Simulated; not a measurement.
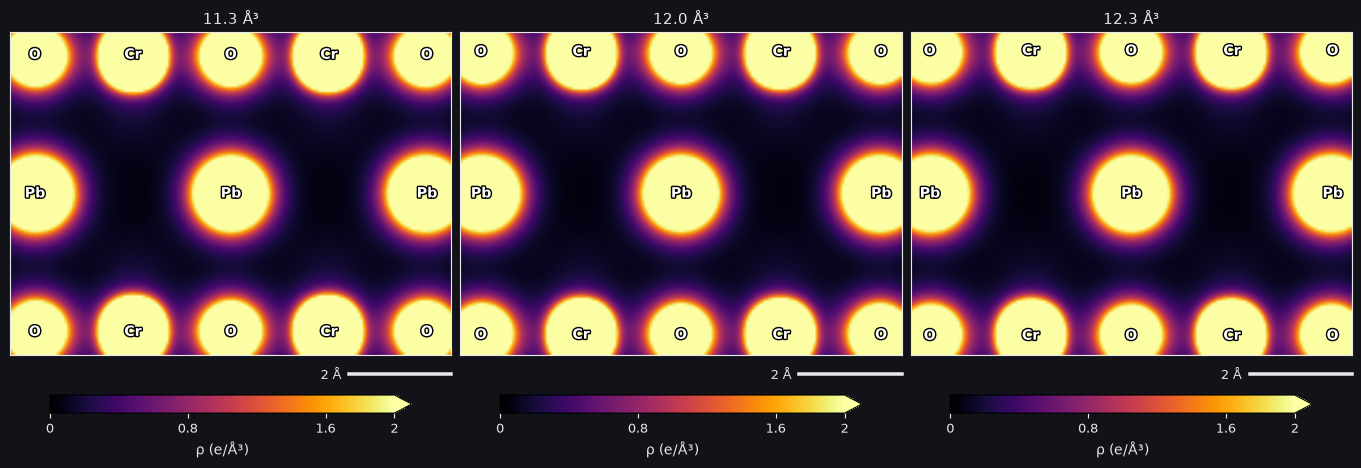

CrPbO₃. The valence electron density of cells scaled evenly to different volumes (given per atom above each panel), on the (110) plane of each (indices in the axes of the cell below), at one length scale and on one colour scale.

A structure from a database of computed crystals, not necessarily the ambient phase; spin-polarised.

Computed with Kohn-Sham DFT of a periodic cell, PBEsol, built-in PAW.

In a PAW calculation such maps are meaningful between the atoms, not at the nuclei.

The largest cell:

```xyz
5
Lattice="3.9686 0.0000 0.0000 0.0000 3.9686 0.0000 0.0000 0.0000 3.9686" Properties=species:S:1:pos:R:3 pbc="T T T"
Pb    1.9843    1.9843    1.9843
Cr    0.0000    0.0000    0.0000
O     1.9843    0.0000    0.0000
O     0.0000    1.9843    0.0000
O     0.0000    0.0000    1.9843
```

| volume (Å³/atom) | Cr–O contact in the plane (Å) | ρ at its midpoint (e/Å³) | pressure (GPa) | largest moment (μB) | 
| --- | --- | --- | --- | --- |
| 11.30 | 1.919 | 0.720 | −1.6 | 1.65 | 
| 11.78 | 1.945 | ? | ? | ? | 
| 12.02 | 1.959 | 0.656 | −11.8 | 1.71 | 
| 12.26 | 1.971 | 0.637 | −14.5 | 1.73 | 
| 12.50 | 1.984 | 0.619 | −16.8 | 1.75 | 

Question: Estimate the missing row, and compare with the calculation.

Answer: Over the known rows ln ρ falls by 2.33 per Å of Cr–O distance (a least-squares line), which gives 0.678 e/Å³ at 1.945 Å; the calculation gives 0.676 e/Å³. For the pressure, a straight line in volume between the neighbouring rows gives −8.4 GPa; the calculation gives −8.8, lower because pressure rises ever faster on compression. For the largest moment, a straight line in volume between the neighbouring rows gives 1.69 μB; the calculation gives 1.69.

Timing: 5 timed runs behind this (PBEsol single point; inputs of 5 atoms) took 4.3 to 4.8 s of wall time each (median 4.5 s), on 2 threads of Arm Neoverse V1. Launch command: `dft run input.yaml --threads 2 --pin off --max-ram 5632MiB --backend cpu --events-out ev --progress --plain --runs-dir out`. The hosts were shared, and the program was a development build.
